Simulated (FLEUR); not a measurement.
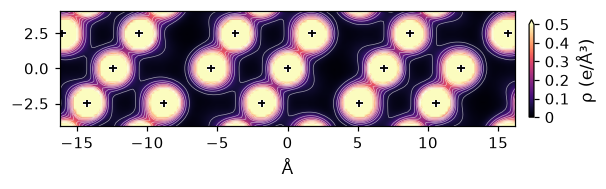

The electron density on a plane through atoms (crosses mark nuclei in the plane).

Theory: FLEUR, Kohn-Sham DFT of a periodic cell, r2SCAN, all-electron.

Candidates:
A. Bi2Te2Se, a = 4.32 Å, b = 4.32 Å, c = 31.76 Å, α = 90.00°, β = 90.00°, γ = 120.00°. Space group R-3m; a cell that goes back to a database of computed crystals (as listed there, or changed since), not necessarily the ambient phase.
B. CO2, a = 3.95 Å, b = 3.95 Å, c = 6.03 Å, α = 90.00°, β = 90.00°, γ = 90.00°. Space group I-42d; a cell that goes back to a database of computed crystals (as listed there, or changed since), not necessarily the ambient phase.
C. CdTe, a = 4.63 Å, b = 4.63 Å, c = 7.60 Å, α = 90.00°, β = 90.00°, γ = 120.00°. Space group P6₃mc; a cell that goes back to a database of computed crystals (as listed there, or changed since), not necessarily the ambient phase.

### Which system is this?

Candidate A: Bi2Te2Se on the (110) plane of the conventional cell, which holds Bi, Te and Se. Bi–Te (3.05 Å): ρ is about 0.3 e/Å³ halfway. Bi–Se (3.11 Å): the density is about 0.21 e/Å³ at the midpoint.

Time and hardware: of two of the runs behind this (r2SCAN band structure; inputs of 4 to 6 atoms), the shorter needed 12 min of wall time and the longer 17 min, on 4 MPI ranks of Intel Xeon at 2.5 GHz (Skylake/Cascade Lake). The hosts were shared, so the times are rough.
